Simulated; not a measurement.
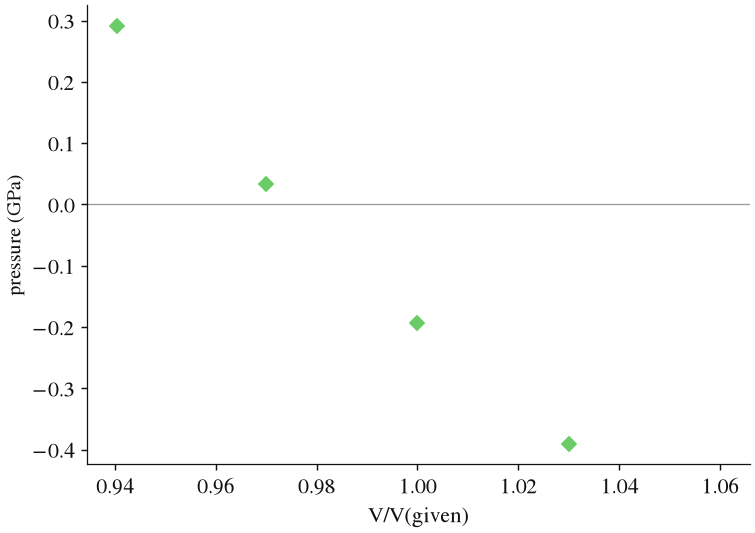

The figure shows the pressure against V/V(given) for Na, space group Im-3m (No. 229).

Structure:
```yaml
crystal:
  lattice:
    - [-2.11750, 2.11750, 2.11750]
    - [2.11750, -2.11750, 2.11750]
    - [2.11750, 2.11750, -2.11750]
  atoms:
    - { symbol: Na, position: [0.00000, 0.00000, 0.00000] }
```

Calculation: periodic Kohn-Sham DFT of a crystal at fixed atoms, scaled to the stated factor times the given cell; pressure positive in compression. Level: PBE.

```json
{"setting": "method", "value": "frozen-core PAW"}
{"setting": "relativity", "value": "scalar"}
{"setting": "k mesh", "value": "12×12×12"}
{"setting": "occupations", "value": "Fermi–Dirac"}
{"setting": "smearing width", "value": "0.05 eV"}
{"setting": "wave cutoff", "value": "420 eV"}
{"setting": "PAW set", "value": "soft_2"}
```

V(given) is 37.98 Å³/atom.

The point at V/V(given) 1.060 is left out of the plot. What does the calculation give there?

| V/V(given) | pressure (GPa) |
| --- | --- |
| 1.060 | −0.560 |

Run times: 5 timed runs behind this took 1.6 to 7.9 s of wall time each (median 1.9 s), on one thread of Arm Neoverse V1 (where recorded). Some hosts were shared, so the times are rough. The program was a development build.
